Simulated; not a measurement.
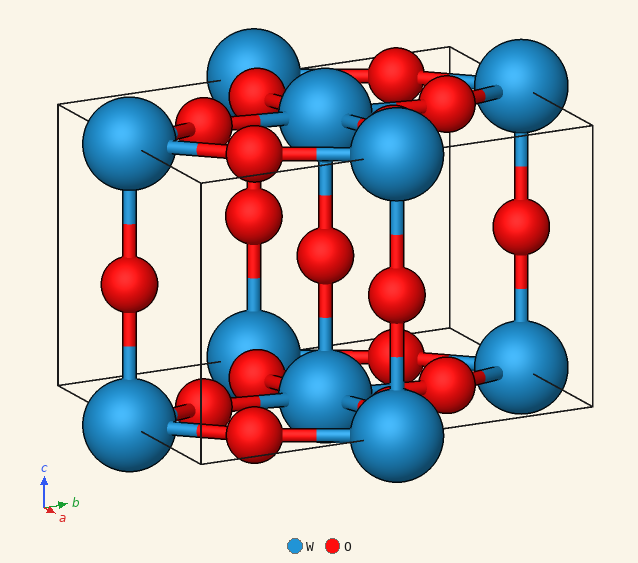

The image is a ball-and-stick drawing of a crystal, viewed slightly off an axis. Lines trace the edges of the conventional unit cell.

Cell dimensions are a = 7.491 Å, b = 7.491 Å, c = 3.846 Å, α = 90.00°, β = 90.00°, γ = 120.00°.

The composition is WO$_{3}$.

> What space-group symmetry does the structure have?

P6/mmm (No. 191), with W on 3f, O on 6l and O on 3g.

> Describe the environment of the O atoms.

Two W at about 1.9 Å.

> What kind of network do the bonds form?

The bonds build a three-dimensional framework.

The structure comes from a structure listed in the Materials Project. Earlier steps of the study may have refined or changed the cell and positions. It was the input of a calculation with the program.

Cost: the run behind this (12 atoms in its input, 2 SCF iterations) took 59 s of wall time on 2 threads of Intel Xeon at 2.5 GHz (Skylake/Cascade Lake), with a peak memory of 0.86 GiB. The host was shared, and the program was a development build.
